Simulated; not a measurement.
# Phonon calculation, with input and output: SiC2N4 (part 1 of 2)

SiC2N4 (Pn-3m, 14 atoms in the cell), computed with DFT PBEsol, scalar-relativistic, plane waves, PAW, no spin polarisation.

The structure derives from an entry of the Crystallography Open Database. It belongs to a series of runs on one base structure; here: phonon dispersion, density of states and thermodynamics.

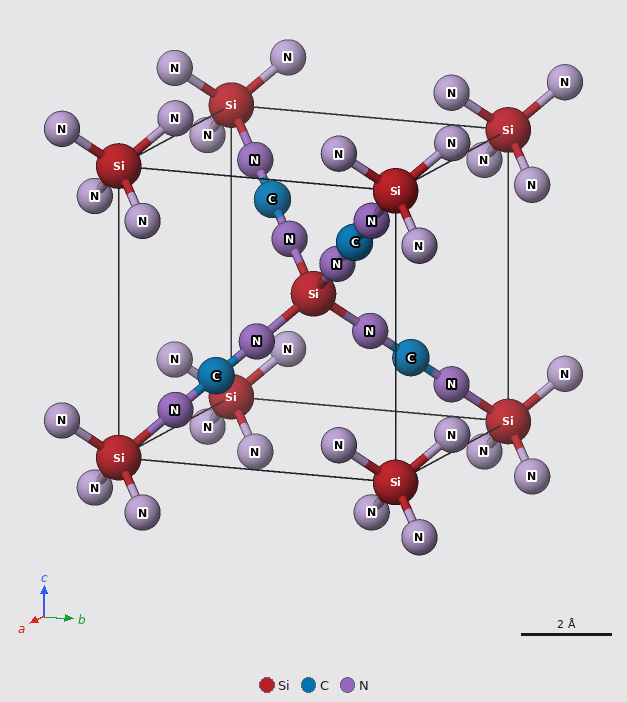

Figure 1. The input geometry (ball-and-stick view of the cell of the calculation, seen slightly off an axis; neighbours outside the cell are drawn fainter). An atom can appear more than once, as a periodic image.

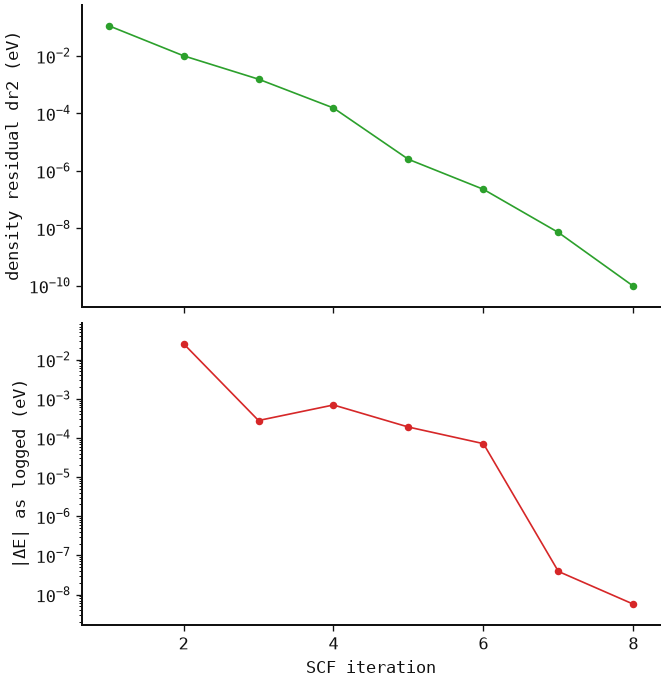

Figure 2. Convergence of the self-consistent field: density residual dr2 and size of the energy change against the SCF iteration. The residual falls at every step.

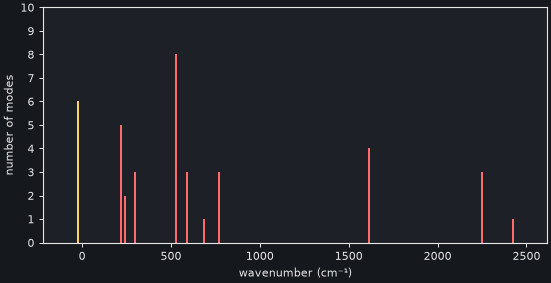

Figure 3. Optical phonons at the zone centre (no LO–TO term); neighbouring modes closer than 11 cm⁻¹ are counted in one stick, and imaginary ones are drawn at negative wavenumbers. 39 modes from 27i to 2422 cm⁻¹, 6 imaginary beyond 8i (27i, 27i, 27i, 19i cm⁻¹): the structure is unstable at the zone centre.

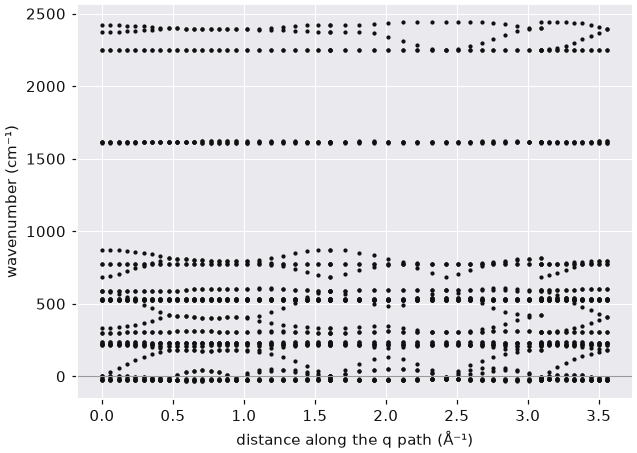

Figure 4. Phonon frequencies along the path of the input (imaginary ones negative). The highest is 2440 cm⁻¹; the lowest is 31i cm⁻¹, so the structure is dynamically unstable.

These pictures come from the run below.

### The input
```yaml
crystal:
  lattice:
    - [6.668335891, 0.0, 0.0]
    - [0.0, 6.668335891, 0.0]
    - [0.0, 0.0, 6.668335891]
  atoms:
    - { symbol: Si, position: [0.0, 0.0, 0.0] }
    - { symbol: Si, position: [0.5, 0.5, 0.5] }
    - { symbol: C, position: [0.75, 0.75, 0.75] }
    - { symbol: C, position: [0.75, 0.25, 0.25] }
    - { symbol: C, position: [0.25, 0.25, 0.75] }
    - { symbol: C, position: [0.25, 0.75, 0.25] }
    - { symbol: "N", position: [0.8544825763, 0.8544825763, 0.8544825763] }
    - { symbol: "N", position: [0.6455174237, 0.3544825763, 0.3544825763] }
    - { symbol: "N", position: [0.1455174237, 0.1455174237, 0.8544825763] }
    - { symbol: "N", position: [0.3544825763, 0.6455174237, 0.3544825763] }
    - { symbol: "N", position: [0.8544825763, 0.1455174237, 0.1455174237] }
    - { symbol: "N", position: [0.6455174237, 0.6455174237, 0.6455174237] }
    - { symbol: "N", position: [0.1455174237, 0.8544825763, 0.1455174237] }
    - { symbol: "N", position: [0.3544825763, 0.3544825763, 0.6455174237] }
basis:
  ecutwfc: 420
kpoints:
  mp_grid: { grid: [4, 4, 4] }
hamiltonian:
  xc: pbesol
scf:
  occupations: { method: fixed }
output:
  eigenvalues: true
phonons:
  method: dfpt
  dielectric: true
  rigid_motions: translations
  qmesh: [2, 2, 2]
  temperatures: { t_max: 1000, t_step: 100 }
  qpath:
    path:
      - [[0.0, 0.0, 0.0], [0.0, 0.5, 0.0], [0.5, 0.5, 0.0], [0.0, 0.0, 0.0], [0.5, 0.5, 0.5], [0.0, 0.5, 0.0]]
      - [[0.5, 0.5, 0.5], [0.5, 0.5, 0.0]]
    npoints: 8
```

Command:
```bash
dft run input.yaml --threads 4 --pin off --max-ram 12288MiB --backend cpu --events-out ev --progress --plain --runs-dir out
```

### Log
```
Warning: phonons: the dynamical matrix that this run interpolates holds no multipole term above the dipole-dipole one, and a site of this crystal is no centre of inversion, so its interpolated transverse optical and acoustic branches and sound speeds can stay off near Gamma, and the density of states and the thermodynamics with them. What a run solves at a wave vector of phonons.qpoints, Gamma apart, where the deck admits one, is free of this, and under fd what a larger phonons.supercell samples
Engine: dft, x86_64-unknown-linux-gnu
Pseudopotentials: kind: paw
Pseudopotential: Si, paw, valence charge 4, recommended cutoff 420 eV (normal), Si.paw
Pseudopotential: C, paw, valence charge 4, recommended cutoff 420 eV (normal), C.paw
Pseudopotential: N, paw, valence charge 5, recommended cutoff 420 eV (normal), N.paw
Functional definition: PBEsol
  exchange = pbesol_x
  correlation = pbesol_c
Crystal: 14 atoms, lattice volume = 296.519 Å³
Basis set: ecut = 420 eV, 5743 PW (Γ), exchange–correlation on 96×96×96 points (8 copies of the dense FFT grid, shifted against one another)
Bands: 46, of which v1, the nominal top of the filled ones, is band 32 counted from 1 (31 counted from 0)
Symmetry: 48 space group operations
k-points: 24 of 64 (irreducible under 2 space group operations, time reversal used)
Non-local potential: Si, projectors of the file, l = 0: 2, l = 1: 2, l = 2: 2
Non-local potential: C, projectors of the file, l = 0: 2, l = 1: 2, l = 2: 1
Non-local potential: N, projectors of the file, l = 0: 2, l = 1: 2, l = 2: 1
PAW form: soft (Blöchl's): semilocal exchange-correlation on the pseudo side does not see the compensation charge
PAW frozen core: Si, regenerated for the run's functional, and the local potential with it (the file was generated under x = pbe(κ = 0.804, μ = 0.2195149727645171), c = pbe(β = 0.06672455060314922))
PAW frozen core: C, regenerated for the run's functional, and the local potential with it (the file was generated under x = pbe(κ = 0.804, μ = 0.2195149727645171), c = pbe(β = 0.06672455060314922))
PAW frozen core: N, regenerated for the run's functional, and the local potential with it (the file was generated under x = pbe(κ = 0.804, μ = 0.2195149727645171), c = pbe(β = 0.06672455060314922))
PAW one-centre angular grid: Si, 110 points (default); XC on 64 Gauss nodes
PAW one-centre angular grid: C, 110 points (default); XC on 64 Gauss nodes
PAW one-centre angular grid: N, 110 points (default); XC on 64 Gauss nodes
Initial density: superposition of atomic densities (neutral atoms: chi_scale 0, normalization atom), corrected by the library's trained network
Initial wavefunctions: pseudopotential atomic-orbital guess
Functional: x = pbesol(κ = 0.804, μ = 0.12345679012345678), c = pbesol(β = 0.046)
SCF iter   1: F=—  HF=-5260.425867 eV  |F-HF|=—  |Δ(HF+E_count)|=         —  Δρ=6.43e-3  dr2=1.13e-1  ethr=1.77e-3  ⟨swp⟩=5.5  Hψ=4927  notcnv=0  defer=260
preconditioner: auto → Resta (q_TF=auto, 2.113 Å⁻¹)  ε∞=2.5  [insulator: Δε(μ)=4.130 eV  Ē_g=14.123 eV  n_scr=56 (ndim 8)  ℏωp=17.3 eV  f_vac=0.392  ε∞_Penn≈2.5  vacuum switching on, ρ_ref=1.4e-2 e/Å³]
SCF iter   2: F=—  HF=-5260.400222 eV  |F-HF|=—  |Δ(HF+E_count)|=   2.56e-2  Δρ=1.96e-3  dr2=1.01e-2  ethr=1.77e-4  ⟨swp⟩=2.0  Hψ=1929  notcnv=0  defer=279
SCF iter   3: F=—  HF=-5260.399942 eV  |F-HF|=—  |Δ(HF+E_count)|=   2.79e-4  Δρ=8.91e-4  dr2=1.55e-3  ethr=1.58e-5  ⟨swp⟩=2.5  Hψ=1740  notcnv=0  defer=285
SCF iter   4: F=—  HF=-5260.400638 eV  |F-HF|=—  |Δ(HF+E_count)|=   6.96e-4  Δρ=3.07e-4  dr2=1.54e-4  ethr=2.42e-6  ⟨swp⟩=2.3  Hψ=1452  notcnv=0  defer=279
SCF iter   5: F=—  HF=-5260.400828 eV  |F-HF|=—  |Δ(HF+E_count)|=   1.90e-4  Δρ=3.96e-5  dr2=2.51e-6  ethr=2.40e-7  ⟨swp⟩=2.2  Hψ=1687  notcnv=0  defer=275
SCF iter   6: F=—  HF=-5260.400757 eV  |F-HF|=—  |Δ(HF+E_count)|=   7.16e-5  Δρ=8.85e-6  dr2=2.27e-7  ethr=3.92e-9  ⟨swp⟩=2.2  Hψ=1637  notcnv=0  defer=211
SCF iter   7: F=—  HF=-5260.400757 eV  |F-HF|=—  |Δ(HF+E_count)|=   3.90e-8  Δρ=2.17e-6  dr2=7.14e-9  ethr=3.54e-10  ⟨swp⟩=2.0  Hψ=1452  notcnv=0  defer=211
SCF iter   8: F=-5260.400757 eV  HF=-5260.400757 eV  |F-HF|=7.09e-11  |Δ(HF+E_count)|=   5.69e-9  Δρ=1.92e-7  dr2=9.64e-11  ethr=1.00e-12  ⟨swp⟩=18.1  Hψ=10086  notcnv=0
SCF 1 converged in 8 iterations: F = -5260.400757 eV  dr2 = 9.64e-11
  greatest PAW one-centre occupation: 0.799 electrons in one spin orbital (limit 2), on the N atom at site 11 (counted from 0), in its partial waves of l = 0
DFPT response loops at Γ: preconditioner auto → none (the input reference at scf.mixing.eps_inf says where Resta's filter doesn't serve); β = 0.50; Broyden in place of MSR1
NSCF: frozen V_eff on 10 k-points
NSCF: frozen V_eff on 72 k-points
DFPT response loops at q = (0, 0, -0.5) (fractional): mixed as the last ones told, above
NSCF: frozen V_eff on 72 k-points
DFPT response loops at q = (0, -0.5, -0.5) (fractional): mixed as the last ones told, above
NSCF: frozen V_eff on 48 k-points
DFPT response loops at q = (-0.5, -0.5, -0.5) (fractional): mixed as the last ones told, above
SCF converged after 8 iterations
Free energy (F): -5260.400757 eV
Harris-Foulkes:  -5260.400757 eV  (|F-HF|=7.09e-11)
Internal energy: -5260.400757 eV  (E = F + TS)
E sigma→0 (E₀):  -5260.400757 eV
Fermi energy:    -0.845734 eV
--- Per-component energies (eV) ---
  E_band       = -554.790651
  E_kinetic    = 1500.871687
  E_local      = -5000.598746  (includes V_loc(G=0)·N_el)
  E_nonlocal   = 531.445441
  E_hartree    = 1764.593691
  E_xc         = -762.613312
  E_vxc        = -919.932473  (∫ρ·V_xc dr)
  E_paw        = -2368.088895  (= ΣΔE_a)
  E_vpaw       = -195.765034  (= ΣTr[D̂ρ^β])
  E_aug_tail   = 0.000847  (compensation charges beyond the density's cutoff)
  E_ewald      = -926.383783
  E_core_change = 0.372314  (= ΣΔE_core)
  E_smearing   = -0.000000  (= −TS)
  E_closure    = 0.000000  (closes the sum)
  Σ components = -5260.400757   (vs F -5260.400757, Δ=0.00e0)
--- Band table (eV; the first three rows and the last of 24) ---
  k-point 0: bands = ["-19.0872", "-18.6780", "-18.6780", "-18.6780", "-17.6729", "-16.9021", "-16.9021", "-16.9021", "-12.5013", "-11.3447", "-9.0760", "-9.0760", "-9.0760", "-8.1825", "-8.1825", "-8.1825", "-5.7253", "-5.7253", "-5.4247", "-5.4247", "-5.4247", "-5.1034", "-5.1034", "-5.1034", "-2.5732", "-2.5732", "-2.5732", "-2.3753", "-2.3753", "-0.8457", "-0.8457", "-0.8457", "3.5387", "3.5387", "3.5387", "3.7538", "4.5543", "4.5543", "6.6356", "6.6356", "6.6356", "6.8162", "6.8162", "6.8162", "7.1555", "7.4445"]
  k-point 1: bands = ["-19.0435", "-18.7643", "-18.6779", "-18.6779", "-17.5403", "-17.0067", "-16.9023", "-16.9023", "-12.3521", "-11.5508", "-9.0865", "-9.0865", "-8.8997", "-8.2826", "-8.1632", "-8.1632", "-5.6917", "-5.6529", "-5.4799", "-5.4197", "-5.4197", "-5.2207", "-5.1591", "-5.1591", "-2.5315", "-2.3896", "-2.3853", "-2.3853", "-2.1514", "-1.0869", "-1.0554", "-1.0554", "3.5876", "3.7970", "3.7970", "4.0867", "4.3198", "4.8692", "5.9547", "6.0865", "6.0865", "6.3249", "7.1765", "7.1765", "7.3321", "7.5633"]
  k-point 2: bands = ["-18.9222", "-18.9222", "-18.6778", "-18.6778", "-17.2623", "-17.2623", "-16.9023", "-16.9023", "-11.9761", "-11.9761", "-9.0965", "-9.0965", "-8.5568", "-8.5568", "-8.1437", "-8.1437", "-5.5965", "-5.5965", "-5.4577", "-5.4577", "-5.4115", "-5.4115", "-5.2151", "-5.2151", "-2.4468", "-2.4468", "-2.1262", "-2.1262", "-1.6274", "-1.6274", "-1.3345", "-1.3345", "3.8818", "3.8818", "4.1341", "4.1341", "4.8777", "4.8777", "5.5991", "5.5991", "5.6258", "5.6258", "7.4875", "7.4875", "7.7902", "7.7902"]
```

Timing: the PBEsol phonon run behind this took 99 s of wall time on 4 threads of AMD EPYC 9R45 (Zen 5), with a peak memory of 1.8 GiB. The host was shared with other jobs. The program was a development build.
